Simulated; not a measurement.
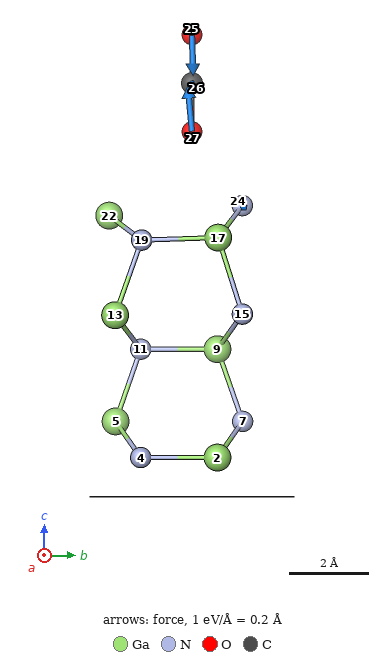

Starting geometry of a slab of composition Ga$_{12}$CN$_{12}$O$_{2}$ (cut from the P6_3mc phase) with the computed forces as blue arrows. The picture is a ball-and-stick view of the cell of the calculation, outlined in the plane, without the vacuum (origin shifted), seen along the a axis.

Case: 1 CO2 a cell, upright, over a bridge N-N site. The slab is the (1 0 0) face of GaN with CO2 on it. 12 atoms are held fixed.

These are results of DFT PBE+D3(BJ), scalar-relativistic, plane waves, PAW, not measurements.

Input
```yaml
crystal:
  lattice:
    - [6.3931260417, 0.0, 0.0]
    - [0.0, 5.2085710379, 0.0]
    - [0.0, 0.0, 26.934377822]
  atoms:
    - { symbol: Ga, position: [0.5, 0.000811033, 0.2970181844] }
    - { symbol: Ga, position: [0.0, 0.000811033, 0.2970181844] }
    - { symbol: "N", position: [0.5, 0.624188967, 0.2970181844] }
    - { symbol: "N", position: [0.0, 0.624188967, 0.2970181844] }
    - { symbol: Ga, position: [0.75, 0.500811033, 0.3312780536] }
    - { symbol: Ga, position: [0.25, 0.500811033, 0.3312780536] }
    - { symbol: "N", position: [0.75, 0.124188967, 0.3312780536] }
    - { symbol: "N", position: [0.25, 0.124188967, 0.3312780536] }
    - { symbol: Ga, position: [0.75, 0.000811033, 0.3997977919] }
    - { symbol: Ga, position: [0.25, 0.000811033, 0.3997977919] }
    - { symbol: "N", position: [0.75, 0.624188967, 0.3997977919] }
    - { symbol: "N", position: [0.25, 0.624188967, 0.3997977919] }
    - { symbol: Ga, position: [0.0, 0.4985576257, 0.432062619] }
    - { symbol: Ga, position: [0.5, 0.4985576257, 0.432062619] }
    - { symbol: "N", position: [0.0, 0.1230416531, 0.4331095892] }
    - { symbol: "N", position: [0.5, 0.1230416531, 0.4331095892] }
    - { symbol: Ga, position: [0.0, 0.0043178379, 0.5056937451] }
    - { symbol: Ga, position: [0.5, 0.0043178379, 0.5056937451] }
    - { symbol: "N", position: [0.0, 0.6288801647, 0.5032964389] }
    - { symbol: "N", position: [0.5, 0.6288801647, 0.5032964389] }
    - { symbol: Ga, position: [0.25, 0.4696438568, 0.5265738022] }
    - { symbol: Ga, position: [0.75, 0.4696438568, 0.5265738022] }
    - { symbol: "N", position: [0.25, 0.1227596383, 0.5360307992] }
    - { symbol: "N", position: [0.75, 0.1227596383, 0.5360307992] }
    - { symbol: O, position: [0.625, 0.8758199015, 0.6980913461] }
    - { symbol: C, position: [0.625, 0.8758199015, 0.6521463456] }
    - { symbol: O, position: [0.625, 0.8758199015, 0.6062013452] }
basis:
  ecutwfc: 420
kpoints:
  mp_grid: { grid: [3, 3, 1] }
hamiltonian:
  xc: pbe
  dispersion: d3bj
scf:
  occupations: { method: gaussian, width: 0.05 }
output:
  forces: true
  eigenvalues: true
relax:
  adjacent_minimum: "off"
  f_tol: 0.04
  max_steps: 100
  constraints: [{ sites: [0, 1, 2, 3, 4, 5, 6, 7, 8, 9, 10, 11] }]
efield:
  axis: 3
  dipole_correction: true
  ramp_width: 0.04
```

Launched with:
```bash
dft run input.yaml --threads 4 --pin off --max-ram 12288MiB --backend cpu --events-out ev --progress --plain --runs-dir out
```

Question: What follows when this structure is relaxed?

Answer: It isn't relaxed: the largest force vector, on O27, is 5.95 eV/Å. The final displacements follow the starting forces only in part (cosine between the two patterns 0.32). O25 moves most: 3.39 Å at 43° to the normal (−c side). By element the largest moves are O 3.39 Å, C 2.39 Å, Ga 0.60 Å, N 0.23 Å. The lattice vectors keep their values. Some distances before and after: Ga22–O25 5.617 → 2.068 Å, N24–C26 3.475 → 1.403 Å, Ga22–O27 3.117 → 2.130 Å, Ga22–N24 1.825 → 2.108 Å. New near contacts form: Ga22–O25 (5.62 → 2.07 Å), Ga22–O27 (3.12 → 2.13 Å), N24–C26 (3.47 → 1.40 Å). Bond angles that change, for instance: O25–C26–O27 180.0° → 126.6°, N19–Ga22–N24 118.5° → 97.4°, Ga13–N19–Ga22 99.5° → 115.8°. The energy falls by 2.087 eV per cell of the calculation in 36 accepted moves (38 points after the start). The largest force component left free by the constraints goes from 5.9 to 0.037 eV/Å. The line search rejected the trial steps at points 17, 36 of the run, counted from 0. The forces were under the threshold at step 31 (counted from 0), but the run went on from there.

Limits of the set-up: the periodic images lie only 5.2 Å apart, so the values are limited by the cell's size.

Time and hardware: the PBE+D3(BJ) relaxation behind this (27 atoms in its input) took 11 min on 4 threads of AMD EPYC 9R14 (Zen 4), with a peak memory of 2.8 GiB. The host was shared with other jobs. The program was a development build.
